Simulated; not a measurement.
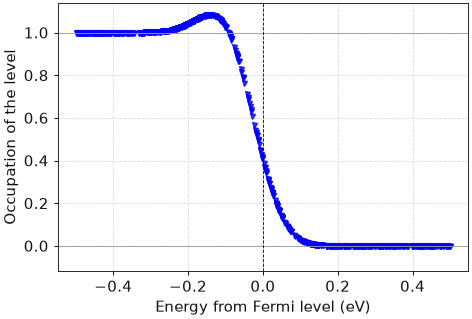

Occupations of the one-electron levels of the k mesh against their energy, from a run on Ti, space group Im-3m (No. 229), 1 atom in the cell, with the program.

Which smearing scheme was used (Fermi-Dirac, Gaussian, Methfessel-Paxton or cold), and about what width?

Answer. cold (Marzari-Vanderbilt) smearing with a width of 0.1 eV. The occupations overshoot 1 below the Fermi level (up to 1.08) but never turn negative, and they are not symmetric about it.

Run time: the run behind this took 39 s (wall time) on one thread of AMD EPYC 7B13 (Zen 3). The host was shared, so the time is rough. The program was a development build.
